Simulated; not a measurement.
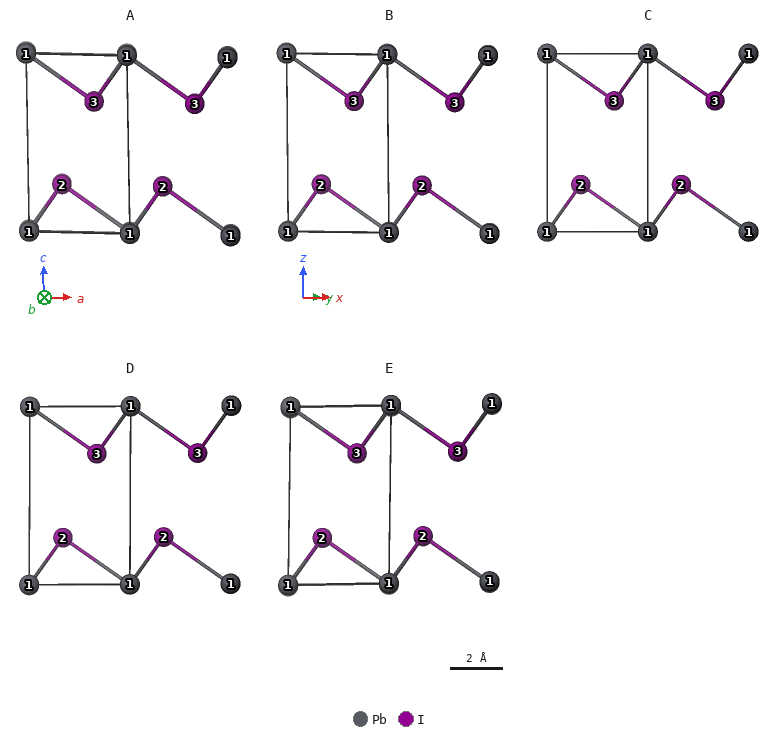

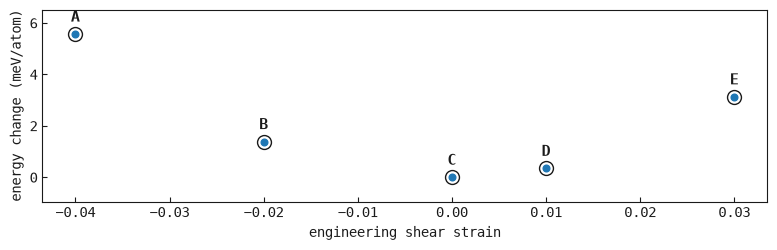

A crystal of PbI2 (P-3m1): the cell is strained in shear in the xz plane, with the atoms kept at their fractional coordinates. x, y and z are the Cartesian axes of the input. The lettered frames are marked on the plot. Style: ball-and-stick. Shown: the cell of the calculation, repeated 2 × 2 × 1 with one cell outlined, along the b axis.

These are results of DFT PBE, scalar-relativistic, plane waves, PAW, not measurements. (plane-wave cutoff 420 eV; k-point mesh 9 × 9 × 4; occupations gaussian; smearing width 0.05 eV; no spin polarisation). Energies (free energies at the smearing named) are counted from the cell as listed in its source, which wasn't relaxed.

**What does the scan show?**

Of the computed points the lowest is at the strain 0.00, 0.00 meV/atom. At the ends of the scan the energy is 5.57 meV/atom (−0.04) and 3.13 meV/atom (0.03). The unrelaxed reference is under a pressure of 1.8 GPa. The distortion takes the space group from P-3m1 to P-1. At the strain −0.04 the cell of the drawing goes a 4.555 → 4.556 Å, c 6.977 → 6.978 Å, α 90.0° → 88.9°, β 90.0° → 92.3°.

The computed points:

```csv
engineering shear strain,energy change (meV/atom)
−0.040,5.57
−0.020,1.39
0.000,0.00
0.010,0.35
0.030,3.13
```

Cost: 5 of the runs behind this (PBE single point; inputs of 3 atoms) took 9.8 to 36 s of wall time each (median 33 s), on one thread (processor not recorded). Launch command: `dft run input.yaml --threads 1 --pin off --max-ram 1228MiB --backend cpu --events-out ev --progress --plain --runs-dir out`. The program was a development build.
